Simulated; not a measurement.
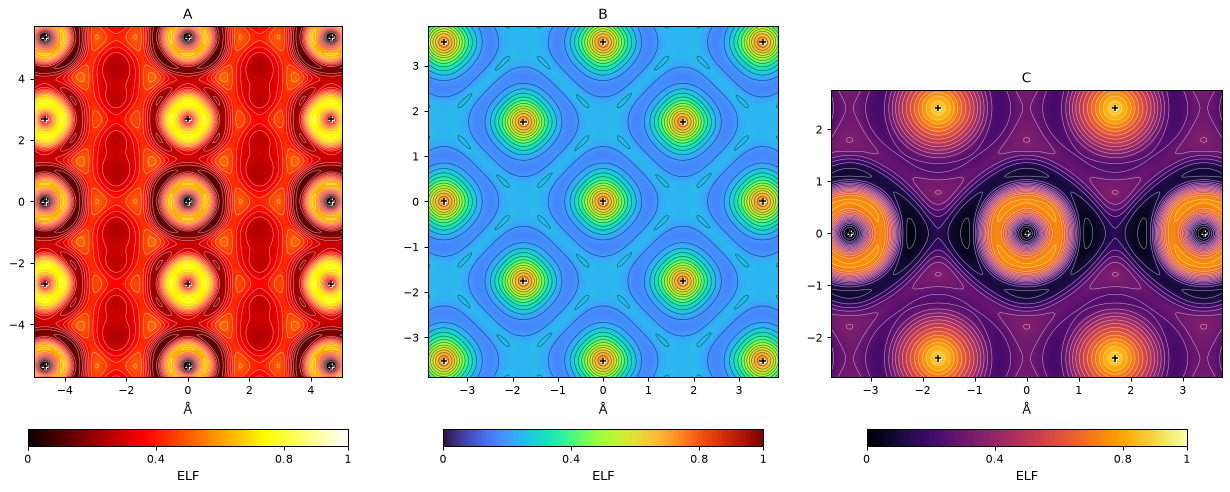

The electron localisation function of 3 systems, each on a plane through atoms (crosses mark nuclei in the plane).

Computed with DFT PBE, scalar-relativistic, plane waves, PAW.

System 1: ScAg, the (101̄) plane of the conventional cell. Space group Pm-3m; changed on purpose from its base cell (volume × 0.97); computed pressure about 3 GPa in this cell.

```xyz
2
Lattice="3.4023 0.0000 0.0000 0.0000 3.4023 0.0000 0.0000 0.0000 3.4023" Properties=species:S:1:pos:R:3 pbc="T T T"
Sc    1.7012    1.7012    1.7012
Ag    0.0000    0.0000    0.0000
```

System 2: TiMo, the (101) plane of the conventional cell. Space group Cmmm; a structure from a database of computed crystals, not necessarily the ambient phase; computed without spin polarisation.

System 3: Ni, the (100) plane of the conventional cell. Space group Fm-3m; spin-polarised.

```
Ni
1.0
     3.51848    0.00000    0.00000
     0.00000    3.51848    0.00000
     0.00000    0.00000    3.51848
Ni
4
Cartesian
  0.0000 0.0000 0.0000
  1.7592 1.7592 0.0000
  1.7592 0.0000 1.7592
  0.0000 1.7592 1.7592
```

### Which map belongs to which system?

Panel A is system 2, TiMo: the plane holds Ti and Mo. Ti–Mo (2.67 Å): the ELF is about 0.30 at the midpoint; no localised pair shows between them. Panel B is system 3, Ni: the plane holds Ni. Ni–Ni (2.49 Å): the ELF is about 0.25 at the midpoint: no shared electron pair shows on this line. Panel C is system 1, ScAg: the plane holds Sc and Ag. Sc–Ag (2.95 Å): the ELF is about 0.25 at the midpoint; no shared electron pair shows on this line.

Wall time of the runs: PBE single point (2 runs, 2 atoms), 3.8 to 40 s each; PBE cell relaxation, 47 s. They ran on one thread of various Arm Neoverse processors. Launch command: `dft run input.yaml --threads 1 --pin off --max-ram 2560MiB --backend cpu --events-out ev --progress --plain --runs-dir out`. Each time covers all that its run computed. The hosts were shared with other jobs. The program was a development build.
